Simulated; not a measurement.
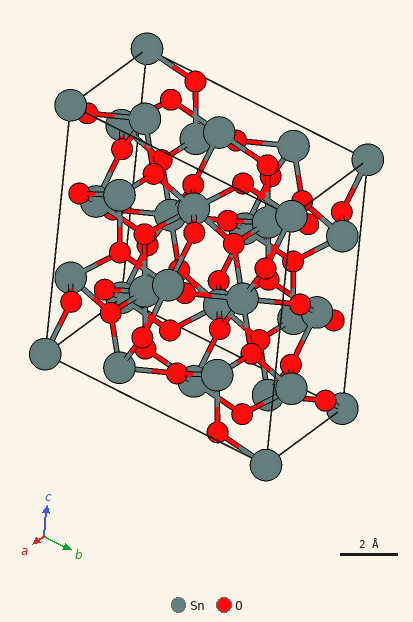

**Figure 1.** The structure as given in the input (ball-and-stick view of the cell of the calculation, seen slightly off an axis). An atom can appear more than once, as a periodic image. Near neighbours in the periodic cell (some may lie outside the picture): Sn has 6 O at 2.11 Å; O has 3 Sn at 2.11 Å.

## Run report: SnO2, single-point calculation (part 1 of 2)

System: SnO2 (48 atoms in the cell).
Method: DFT PBE, scalar-relativistic, plane waves, PAW, no spin polarisation.

The structure derives from a Materials Project entry.

## Log
```
Engine: dft, aarch64-unknown-linux-gnu
Pseudopotentials: kind: paw
Pseudopotential: Sn, paw, valence charge 14, recommended cutoff 420 eV (normal), Sn.paw
Pseudopotential: O, paw, valence charge 6, recommended cutoff 420 eV (normal), O.paw
Functional definition: PBE
  parameter kappa = 0.804
  parameter beta = 0.06672455060314922
  exchange = pbe_x(kappa = kappa, mu = beta*pi^2/3)
  correlation = pbe_c(beta = beta)
Crystal: 48 atoms, lattice volume = 554.441 Å³
Basis set: ecut = 420 eV, 10833 PW (Γ), exchange–correlation on 120×120×120 points (8 copies of the dense FFT grid, shifted against one another)
Bands: 256, of which v1, the nominal top of the filled ones, is band 208 counted from 1 (207 counted from 0)
Symmetry: 96 space group operations
Space group: Pa-3 (ITA 205), of the structure as read, at distance tolerance 8.2e-5 Å
k-points: 3 of 8
Non-local potential: Sn, projectors of the file, l = 0: 2, l = 1: 2, l = 2: 2, l = 3: 2
Non-local potential: O, projectors of the file, l = 0: 2, l = 1: 2, l = 2: 1
PAW form: soft (Blöchl's): semilocal exchange-correlation on the pseudo side does not see the compensation charge
PAW one-centre angular grid: Sn, 590 points (default); XC on 64 Gauss nodes
PAW one-centre angular grid: O, 110 points (default); XC on 64 Gauss nodes
Initial density: superposition of atomic densities (neutral atoms: chi_scale 0, normalization atom), corrected by the library's trained network
Initial wavefunctions: pseudopotential atomic-orbital guess
Functional: x = pbe(κ = 0.804, μ = 0.2195149727645171), c = pbe(β = 0.06672455060314922)
SCF iter   1: F=—  HF=-114538.815810 eV  |F-HF|=—  |Δ(HF+E_count)|=         —  Δρ=1.63e-3  dr2=9.17e-3  ethr=1.77e-3  ⟨swp⟩=5.0  Hψ=2787  notcnv=0  defer=76
preconditioner: auto → Resta (q_TF=auto, 2.601 Å⁻¹)  ε∞=3.9  [insulator: Δε(μ)=0.568 eV  Ē_g=18.978 eV  σ=0.050 eV  W_gap=1.00  n_scr=176 (ndim 8)  ℏωp=32.2 eV  f_vac=0.000  D(μ)=0.00/eV (n_scr^D=0)  ε∞_Penn≈3.9]
SCF iter   2: F=—  HF=-114538.820577 eV  |F-HF|=—  |Δ(HF+E_count)|=   4.77e-3  Δρ=6.84e-4  dr2=1.46e-3  ethr=2.20e-6  ⟨swp⟩=2.0  Hψ=1515  notcnv=0  defer=91
SCF iter   3: F=—  HF=-114538.823133 eV  |F-HF|=—  |Δ(HF+E_count)|=   2.56e-3  Δρ=2.30e-4  dr2=1.99e-4  ethr=3.51e-7  ⟨swp⟩=2.0  Hψ=1158  notcnv=0  defer=48
automatic band count: iteration 3 solves 241 bands in place of 256: the levels show a gap, and the empty bands left out lie too high to hold charge; the band table lists the bands solved (type scf.n_extra_bands for more)
SCF iter   4: F=—  HF=-114538.823360 eV  |F-HF|=—  |Δ(HF+E_count)|=   2.27e-4  Δρ=4.07e-5  dr2=8.69e-6  ethr=4.80e-8  ⟨swp⟩=2.0  Hψ=1012  notcnv=0  defer=48
SCF iter   5: F=—  HF=-114538.822528 eV  |F-HF|=—  |Δ(HF+E_count)|=   8.32e-4  Δρ=1.27e-5  dr2=3.45e-7  ethr=2.09e-9  ⟨swp⟩=2.0  Hψ=1067  notcnv=0  defer=48
SCF iter   6: F=-114538.822529 eV  HF=-114538.822529 eV  |F-HF|=1.01e-8  |Δ(HF+E_count)|=   1.60e-6  Δρ=1.35e-6  dr2=6.29e-9  ethr=2.40e-11  ⟨swp⟩=10.7  Hψ=3081  notcnv=0
SCF 1 converged in 6 iterations: F = -114538.822529 eV  dr2 = 6.29e-9
  greatest PAW one-centre occupation: 0.995 electrons in one spin orbital (limit 2), on the Sn atom at site 15 (counted from 0), in its partial waves of l = 2
```

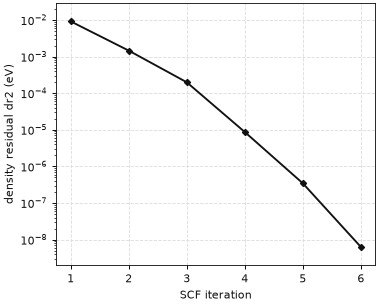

**Figure 2.** Convergence of the self-consistent field: density residual dr2 against the SCF iteration. The residual falls at every step.

```
SCF converged after 6 iterations
Free energy (F): -114538.822529 eV
Harris-Foulkes:  -114538.822529 eV  (|F-HF|=1.01e-8)
Internal energy: -114538.822529 eV  (E = F + TS)
E sigma→0 (E₀):  -114538.822529 eV
Fermi energy:    10.337311 eV
--- Per-component energies (eV) ---
  E_band       = -631.603813
  E_kinetic    = 8621.683814
  E_local      = -19974.750970  (includes V_loc(G=0)·N_el)
  E_nonlocal   = 1068.788188
  E_hartree    = 10625.932343
  E_xc         = -8429.288928
  E_vxc        = -4497.968014  (∫ρ·V_xc dr)
  E_paw        = -71417.575181  (= ΣΔE_a)
  E_vpaw       = -7101.295862  (= ΣTr[D̂ρ^β])
  E_aug_tail   = 0.077802  (compensation charges beyond the density's cutoff)
  E_ewald      = -35033.689598
  E_smearing   = -0.000000  (= −TS)
  E_closure    = -0.000000  (closes the sum)
  Σ components = -114538.822529   (vs F -114538.822529, Δ=0.00e0)
--- Forces (eV/Å), atoms counted from 1 ---
  atom   1  Sn    -0.00000000    -0.00000000     0.00000000
  atom   2  Sn     0.00000000     0.00000000     0.00000000
  atom   3  Sn     0.00000000    -0.00000000     0.00000000
  atom   4  Sn    -0.00000000    -0.00000000     0.00000000
  atom   5  Sn    -0.00000000    -0.00000000     0.00000000
  atom   6  Sn    -0.00000000    -0.00000000    -0.00000000
  atom   7  Sn    -0.00000000    -0.00000000     0.00000000
  atom   8  Sn    -0.00000000     0.00000000     0.00000000
  atom   9  Sn    -0.00000000     0.00000000     0.00000000
  atom  10  Sn    -0.00000000    -0.00000000    -0.00000000
  atom  11  Sn    -0.00000000    -0.00000000     0.00000000
  atom  12  Sn    -0.00000000     0.00000000     0.00000000
  atom  13  Sn    -0.00000000     0.00000000    -0.00000000
  atom  14  Sn    -0.00000000    -0.00000000    -0.00000000
  atom  15  Sn    -0.00000000     0.00000000    -0.00000000
  atom  16  Sn    -0.00000000     0.00000000     0.00000000
  atom  17  O      0.00200206    -0.00200206     0.00200206
  atom  18  O      0.00200206    -0.00200206     0.00200206
  atom  19  O      0.00200206    -0.00200206     0.00200206
  atom  20  O      0.00200206    -0.00200206     0.00200206
  atom  21  O     -0.00200206     0.00200206     0.00200206
  atom  22  O     -0.00200206     0.00200206     0.00200206
  atom  23  O     -0.00200206     0.00200206     0.00200206
  atom  24  O     -0.00200206     0.00200206     0.00200206
  atom  25  O      0.00200206     0.00200206    -0.00200206
  atom  26  O      0.00200206     0.00200206    -0.00200206
  atom  27  O      0.00200206     0.00200206    -0.00200206
  atom  28  O      0.00200206     0.00200206    -0.00200206
  atom  29  O     -0.00200206    -0.00200206    -0.00200206
  atom  30  O     -0.00200206    -0.00200206    -0.00200206
  atom  31  O     -0.00200206    -0.00200206    -0.00200206
  atom  32  O     -0.00200206    -0.00200206    -0.00200206
  atom  33  O      0.00200206     0.00200206     0.00200206
  atom  34  O      0.00200206     0.00200206     0.00200206
  atom  35  O      0.00200206     0.00200206     0.00200206
  atom  36  O      0.00200206     0.00200206     0.00200206
  atom  37  O     -0.00200206    -0.00200206     0.00200206
  atom  38  O     -0.00200206    -0.00200206     0.00200206
  atom  39  O     -0.00200206    -0.00200206     0.00200206
  atom  40  O     -0.00200206    -0.00200206     0.00200206
  atom  41  O      0.00200206    -0.00200206    -0.00200206
  atom  42  O      0.00200206    -0.00200206    -0.00200206
  atom  43  O      0.00200206    -0.00200206    -0.00200206
  atom  44  O      0.00200206    -0.00200206    -0.00200206
  atom  45  O     -0.00200206     0.00200206    -0.00200206
  atom  46  O     -0.00200206     0.00200206    -0.00200206
  atom  47  O     -0.00200206     0.00200206    -0.00200206
  atom  48  O     -0.00200206     0.00200206    -0.00200206
  max |Σ_I F_I| component: 1.78e-17 eV/Å
--- Band table (eV) ---
  k-point 0: bands = ["-10.7526", "-10.7526", "-10.7526", "-10.4891", "-10.4891", "-10.4891", "-10.4891", "-10.4891", "-10.4891", "-10.4891", "-10.4891", "-10.4891", "-10.4891", "-10.4891", "-10.4891", "-10.1976", "-10.1976", "-10.1976", "-10.1976", "-10.1976", "-10.1976", "-10.1976", "-10.1976", "-10.1976", "-10.1976", "-10.1976", "-10.1976", "-10.0779", "-10.0779", "-10.0779", "-10.0263", "-10.0263", "-9.9853", "-9.9790", "-9.9790", "-9.9790", "-9.9790", "-9.9790", "-9.9790", "-9.9790",
      "-9.9790", "-9.9790", "-9.9790", "-9.9790", "-9.9790", "-9.9705", "-9.9705", "-9.9705", "-9.9058", "-9.9058", "-9.9058", "-9.8863", "-9.8863", "-9.8863", "-9.8863", "-9.8863", "-9.8863", "-9.8863", "-9.8863", "-9.8863", "-9.8863", "-9.8863", "-9.8863", "-9.8777", "-9.8777", "-9.8777", "-9.8777", "-9.8777", "-9.8777", "-9.8777", "-9.8777", "-9.8777", "-9.8777", "-9.8777", "-9.8777", "-9.8425", "-9.8425", "-9.8425", "-9.8367", "-9.8367",
      "-8.5966", "-7.1670", "-7.1670", "-7.1670", "-7.1670", "-7.1670", "-7.1670", "-7.1670", "-7.1670", "-7.1670", "-7.1670", "-7.1670", "-7.1670", "-7.0007", "-7.0007", "-7.0007", "-6.0411", "-5.7623", "-5.7623", "-5.7623", "-5.7623", "-5.7623", "-5.7623", "-5.7623", "-5.7623", "-5.7623", "-5.7623", "-5.7623", "-5.7623", "-5.3112", "-5.3112", "-5.3112", "3.0561", "3.0561", "3.0561", "3.5656", "3.5656", "3.5656", "3.5656", "3.5656",
      "3.5656", "3.5656", "3.5656", "3.5656", "3.5656", "3.5656", "3.5656", "5.0025", "5.0025", "5.0025", "5.3734", "5.3734", "6.0642", "6.0642", "6.0642", "6.0642", "6.0642", "6.0642", "6.0642", "6.0642", "6.0642", "6.0642", "6.0642", "6.0642", "7.2050", "7.2050", "7.2050", "7.2050", "7.2050", "7.2050", "7.2050", "7.2050", "7.2050", "7.2050", "7.2050", "7.2050", "7.5878", "7.5878", "7.5878", "8.0080",
      "8.0080", "8.0080", "8.0080", "8.0080", "8.0080", "8.0080", "8.0080", "8.0080", "8.0080", "8.0080", "8.0080", "8.0098", "8.0098", "8.0098", "8.3597", "8.9384", "8.9384", "8.9384", "8.9384", "8.9384", "8.9384", "8.9384", "8.9384", "8.9384", "8.9384", "8.9384", "8.9384", "9.0237", "9.0237", "9.0237", "9.3342", "9.3342", "9.7491", "9.7491", "9.7491", "9.7491", "9.7491", "9.7491", "9.7491", "9.7491",
      "9.7491", "9.7491", "9.7491", "9.7491", "9.7649", "9.9918", "9.9918", "9.9918", "10.6186", "14.5619", "14.5619", "14.5619", "14.5619", "14.5619", "14.5619", "14.5619", "14.5619", "14.5619", "14.5619", "14.5619", "14.5619", "15.7894", "15.7894", "15.7894", "17.4104", "17.4104", "17.4104", "17.8610", "17.8610", "17.8610", "17.8610", "17.8610", "17.8610", "17.8610", "17.8610", "17.8610", "17.8610", "17.8610", "17.8610", "18.5975",
      "18.5975"]
```

Run time: the run behind this (48 atoms in its input) took 8.3 s (wall time) on 4 threads of Arm Neoverse V2, with a peak memory of 2.1 GiB. Command: `dft run input.yaml --threads 4 --pin off --max-ram 10240MiB --backend cpu --events-out ev --progress --plain --runs-dir out`. The host was shared, and the program was a development build.
